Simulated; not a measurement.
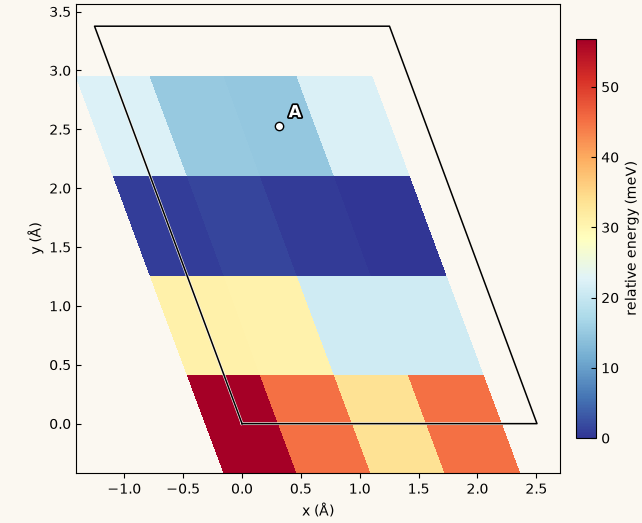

CO on a BN(101) slab cut from the R3m phase, its upper half relaxed before the scan (12 atoms of substrate and one adsorbate in a 2 × 1 cell). 
- CO (O end down) is moved over the surface cell at a fixed height above a rigid substrate; the origin of the map has the adsorbate above B11; the height is held at 2.90 Å.
- Places are given modulo a cell vector. The map is drawn in real space over the plane of the surface.
- Grid: 4 × 4 points.
- Places are given in fractions of the 1 × 1 surface cell.
- Energies: meV, counted from the lowest grid point.
- At a fixed height the lowest place need not be the adsorption site.
- The calculation used DFT PBE+D3(BJ), scalar-relativistic, plane waves, PAW. Settings: cutoff 420 eV, k-mesh 6×8×1, gaussian smearing 0.05 eV, no spin polarisation.

In the figure: one coloured cell a grid point, the outline of one cell of the plane, the point A.

> Which way does the force act at A, and how strong is it?

A, at (2/4, 3/4) of the cell vectors, is not a stationary point. The computed force is 0.036 eV/Å in the plane, pointing down in the picture (components −0.009 and −0.035 eV/Å).

PAW datasets: the set soft_1.

The run behind this (14 atoms in its input) took 19 min on one thread of Intel Xeon Platinum 8488C (Sapphire Rapids). The command was `dft run input.yaml --threads 1 --pin off --max-ram 3072MiB --backend cpu --events-out ev --progress --plain --runs-dir out`. The host was shared with other jobs. The program was a development build.
